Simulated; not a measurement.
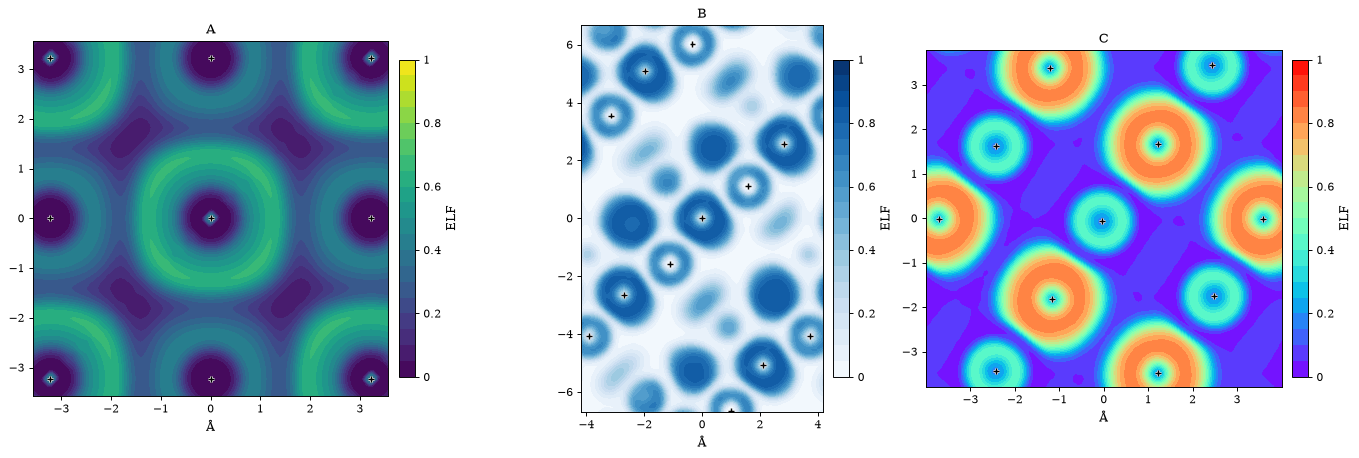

The ELF of 3 systems, each on a plane through atoms (crosses mark nuclei in the plane).

Level of theory: DFT PBEsol, scalar-relativistic, plane waves, PAW.

System 1: Ti₁₀O₁₉ (cell charge +2, with a compensating background) (cell with a defect), the (101) plane of the calculation cell. The program warned that a starting moment wasn't kept; spin-polarised, but the moments vanished.

```
Ti O
1.0
     5.65319    1.88440   -4.77915
    -1.88440    5.65319    4.77915
     1.88440   -5.65319    4.77915
Ti O
10 19
Direct
  0.44317 0.82129 0.63185
  0.60042 0.19962 0.39986
  0.01555 0.99944 0.01777
  0.75790 0.58893 0.17868
  0.18541 0.40270 0.78443
  0.10122 0.42935 0.12958
  0.30614 0.85135 0.94816
  0.71498 0.65243 0.55835
  0.48514 0.24352 0.73734
  0.89425 0.04229 0.34506
  0.30756 0.06093 0.15595
  0.70907 0.85409 0.77304
  0.49206 0.46442 0.94527
  0.89336 0.24878 0.55395
  0.00010 0.19873 0.20453
  0.20158 0.60493 0.99942
  0.60121 0.40748 0.60811
  0.42197 0.02246 0.82335
  0.78038 0.80211 0.40177
  0.10058 0.23610 0.93617
  0.27547 0.63913 0.71775
  0.71218 0.44818 0.35071
  0.48682 0.03779 0.53534
  0.92467 0.84260 0.16352
  0.36840 0.60572 0.39375
  0.60036 0.98884 0.18925
  0.00283 0.79362 0.78933
  0.83481 0.42717 0.04021
  0.19802 0.18676 0.59108
```

System 2: TePb, the (100) plane of the conventional cell. Space group Fm-3m; a cell that goes back to a database of computed crystals (as listed there, or changed since), not necessarily the ambient phase.

```cif
data_structure
_symmetry_space_group_name_H-M 'P 1'
_symmetry_Int_Tables_number 1
_cell_length_a 6.4455
_cell_length_b 6.4455
_cell_length_c 6.4455
_cell_angle_alpha 90.000
_cell_angle_beta 90.000
_cell_angle_gamma 90.000
_cell_volume 267.78
loop_
_atom_site_label
_atom_site_type_symbol
_atom_site_fract_x
_atom_site_fract_y
_atom_site_fract_z
_atom_site_occupancy
Te1 Te 0.00000 0.00000 0.00000 1
Te2 Te 0.50000 0.50000 0.00000 1
Te3 Te 0.50000 0.00000 0.50000 1
Te4 Te 0.00000 0.50000 0.50000 1
Pb1 Pb 0.50000 0.00000 0.00000 1
Pb2 Pb 0.00000 0.50000 0.00000 1
Pb3 Pb 0.00000 0.00000 0.50000 1
Pb4 Pb 0.50000 0.50000 0.50000 1
```

System 3: Mg₁₅O₁₆ (cell with a defect), the (100) plane of the calculation cell. Spin-polarised.

```
CELL_PARAMETERS angstrom
-4.21405 4.21405 -4.21405
4.21405 4.21405 4.21405
4.21405 -4.21405 -4.21405
ATOMIC_POSITIONS crystal
Mg 0.00494 0.99438 0.00036
Mg 0.49494 0.74938 0.75536
Mg 0.74995 0.24937 0.00037
Mg 0.24995 0.99437 0.75537
Mg 0.49495 0.50437 0.00037
Mg 0.00495 0.25937 0.75536
Mg 0.74995 0.74937 0.50037
Mg 0.49495 0.99438 0.49038
Mg 0.75994 0.50437 0.75536
Mg 0.00494 0.74938 0.24537
Mg 0.24995 0.24938 0.50038
Mg 0.00494 0.50438 0.51037
Mg 0.73995 0.99438 0.24536
Mg 0.49494 0.23938 0.24537
Mg 0.24995 0.50437 0.24537
O 0.24995 0.48761 0.73860
O 0.98817 0.74937 0.73860
O 0.49994 0.49936 0.50035
O 0.74994 0.99937 0.75036
O 0.24994 0.74937 0.50036
O 0.49994 0.24937 0.75036
O 0.99994 0.99937 0.50036
O 0.74994 0.49938 0.25037
O 0.51171 0.74938 0.26213
O 0.74995 0.24938 0.50036
O 0.98819 0.48761 0.00036
O 0.24995 0.01114 0.26214
O 0.99995 0.24937 0.25037
O 0.74994 0.74937 0.00036
O 0.51171 0.01115 0.00037
O 0.24995 0.24937 0.00036
```

Question: Match each panel to its system.

Answer: Panel A is system 2, TePb: the plane holds Te and Pb. Te–Pb (3.22 Å): the ELF peaks at about 0.65 in the valence shell of Te, 1.2 Å from its nucleus, and drops to about 0.25 between the two atoms. Panel B is system 1, Ti₁₀O₁₉: the plane holds Ti and O. Panel C is system 3, Mg₁₅O₁₆: the plane holds Mg and O. Mg–O (2.07 Å): the ELF peaks at about 0.85 in the valence shell of O, 0.6 Å from its nucleus, and is about 0.35 at the midpoint: a closed-shell, largely ionic contact.

Wall time of the runs: PBEsol cell relaxation (2 atoms), 1.2 s; PBEsol relaxation (2 runs, 29 to 31 atoms), 67 to 72 s each. They ran on 8 threads of Arm Neoverse V1 or Arm Neoverse V2. Launch command: `dft run input.yaml --threads 8 --pin off --max-ram 16384MiB --backend cpu --events-out ev --progress --plain --runs-dir out`. Each time covers all that its run computed. The hosts were shared, and the program was a development build.
